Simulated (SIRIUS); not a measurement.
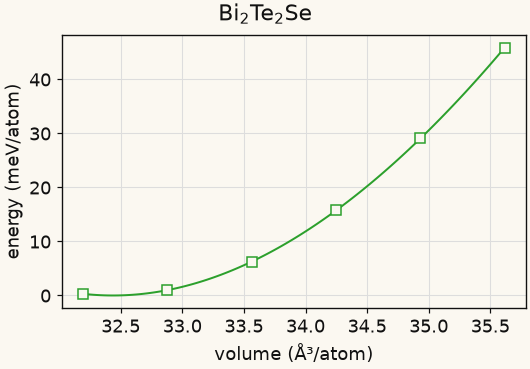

Computed with SIRIUS 7.12.0: all-electron LAPW DFT, no spin polarisation; energies at scaled volumes of the given cell, shape and fractions fixed, counted from the fit's minimum, third-order Birch-Murnaghan fit. Level: LDA.

k mesh 5×5×5; occupations Fermi–Dirac; smearing width 0.05 eV; potentials all electron FP LAPW; program settings basis apw+lo standard, gk cutoff 3.5 1/bohr, pw cutoff 20 1/bohr.

Cell as given: a = 10.876 Å, b = 10.876 Å, c = 10.876 Å, α = 22.92°, β = 22.92°, γ = 22.92°; 5 atoms.

Energy against volume for Bi₂Te₂Se, space group R-3m (No. 166).

A third-order Birch–Murnaghan fit gives V0 = 32.44 Å³/atom, B0 = 53.9 GPa and B′ = 3.2. The energy rises from 0.31 meV/atom at volume 32.19 Å³/atom to 45.89 meV/atom at 35.62 Å³/atom.

Keep in mind: spin-orbit coupling left out, heavy elements; the atomic fractions, and in a volume scan the shape, are frozen while scaling, which makes layered, chain and framework solids too stiff.

Cost: the LDA equation of state behind this (5 atoms in its input) took 78 min of wall time on 2 threads of Intel Xeon at 2.5 GHz (Skylake/Cascade Lake). The host was shared with other jobs, which can slow a run.
